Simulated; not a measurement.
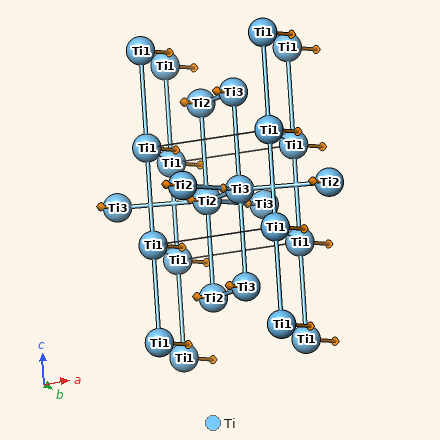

The system is Ti (P6/mmm, No. 191; 3 atoms in the cell); the picture shows the reference structure; orange arrows give the pattern of the mode. 
- The energy is mapped over a normal mode and a strain (zone-centre modes of the 3-atom cell of this scan) (x along [1 0 0], y along [1 2 0], z along [0 0 1] of the conventional cell).
- The first coordinate is: amplitude of mode 6 (171 cm⁻¹), largest displacement in the unstrained cell; the second: equal normal strain along x, y and z.
- Nothing is relaxed (the pattern is fixed in fractional coordinates).
- The grid has 7 × 7 points; 28 points were computed and 21 follow by symmetry.
- Points are written as (first, second).
- All energies are given in meV per cell relative to the lowest grid point.
- Method: DFT LDA, scalar-relativistic, plane waves, PAW. Settings: cutoff 520 eV, k-mesh 12×12×14 in the order of the run's cell vectors, gaussian smearing 0.15 eV, no spin polarisation.

Its coordinates:

```xyz
3
Lattice="4.4511 0.0000 0.0000 -2.2255 3.8547 0.0000 0.0000 0.0000 2.7704" Properties=species:S:1:pos:R:3 pbc="T T T"
Ti    0.0000    0.0000    0.0000
Ti    0.0000    2.5698    1.3852
Ti    2.2255    1.2849    1.3852
```

Range: amplitude of mode 6 (171 cm⁻¹), largest displacement in the unstrained cell from −0.197 to 0.197 Å; equal normal strain along x, y and z from −2.50 to 2.50 %.

Q: Predict the map.

A: The lowest grid point is at (0.000 Å, 0.00 %). No other kind of well shows on this grid. The highest grid point, (−0.197 Å, −2.50 %), lies 373 meV above the lowest.

| second ↓, first → | −0.197 | −0.131 | −0.066 | 0.000 | 0.066 | 0.131 | 0.197 |
| --- | --- | --- | --- | --- | --- | --- | --- |
| 2.50 | 244 | 153 | 112 | 100 | 112 | 153 | 244 |
| 1.67 | 207 | 107 | 59 | 46 | 59 | 107 | 207 |
| 0.83 | 192 | 81 | 27 | 12 | 27 | 81 | 192 |
| 0.00 | 199 | 78 | 17 | 0 | 17 | 78 | 199 |
| −0.83 | 231 | 99 | 32 | 12 | 32 | 99 | 231 |
| −1.67 | 288 | 146 | 72 | 50 | 72 | 146 | 288 |
| −2.50 | 373 | 219 | 138 | 114 | 138 | 219 | 373 |

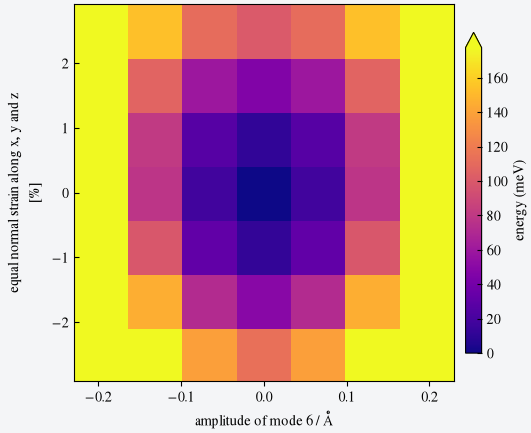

The picture shows one coloured cell a grid point, one colour for all values above the top of the scale.

Each point was launched as `dft run input.yaml --threads 2 --pin off --max-ram 4096MiB --backend cpu --events-out ev --progress --plain --runs-dir out`. Time for the 28 points that were run: 18 min on 2 threads of Arm Neoverse N1, on a shared host.

PAW datasets: the set soft_1.
